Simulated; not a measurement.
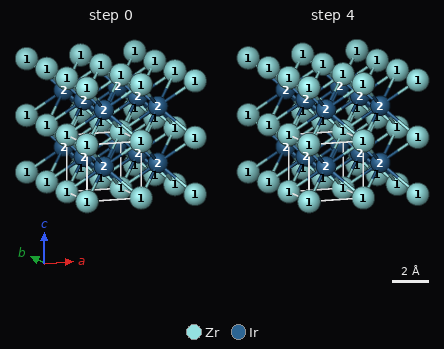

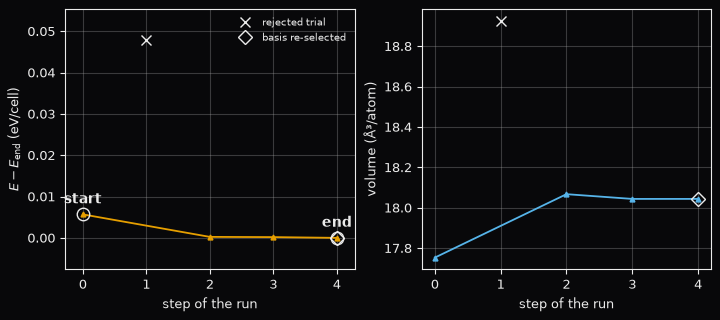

First and last geometry of a relaxation of crystalline ZrIr (a generated structure, set up in Pm-3m), with the history of the run. A ball-and-stick model of the cell of the calculation, repeated 2 × 3 × 2 with one cell outlined, seen slightly off an axis.

Case: Hf → Zr on all its sites, cell and atoms relaxed.

These are results of an electronic-structure code, DFT PBE, scalar-relativistic, plane waves, PAW, not measurements. Set-up: plane-wave cutoff 420 eV; k-point mesh 12 × 12 × 12; occupations gaussian; smearing width 0.1 eV; no spin polarisation; cell and atoms relaxed; force threshold 0.01 eV/Å; at most 60 steps.

> Did the run converge, and what did it change?

It converged. Over 2 accepted moves (4 points after the start) the energy falls by 5.7 meV per cell of the calculation. All forces vanish by symmetry, so only the cell relaxes. Pressure: 3.19 GPa at the start and −0.01 GPa at the end. The line search rejected the trial step at point 1 of the run, counted from 0. The SCF was repeated once at an unchanged geometry on a basis and grid sized afresh for the cell, which shifted the energy by 0.2 meV per cell of the calculation at most. No atom moves by more than 0.005 Å relative to the cell. Cell: a = b = c 3.287 → 3.305 Å (+0.5 %). Volume +1.6 %. Some distances before and after: Zr1–Zr1 3.287 → 3.305 Å, Zr1–Ir2 2.846 → 2.862 Å. The space group stays Pm-3m (No. 221). The run took roughly 10 core-seconds on a shared host.

```json
{"step": "0", "E − E(0), meV/atom": "0.00", "pressure, GPa": "3.19", "volume, Å³/atom": "17.753", "note": ""}
{"step": "1", "E − E(0), meV/atom": "21.06", "pressure, GPa": "-8.18", "volume, Å³/atom": "18.927", "note": "rejected"}
{"step": "2", "E − E(0), meV/atom": "-2.72", "pressure, GPa": "-0.25", "volume, Å³/atom": "18.067", "note": ""}
{"step": "3", "E − E(0), meV/atom": "-2.75", "pressure, GPa": "-0.01", "volume, Å³/atom": "18.044", "note": ""}
{"step": "4", "E − E(0), meV/atom": "-2.84", "pressure, GPa": "-0.01", "volume, Å³/atom": "18.044", "note": "same geometry, new basis"}
```
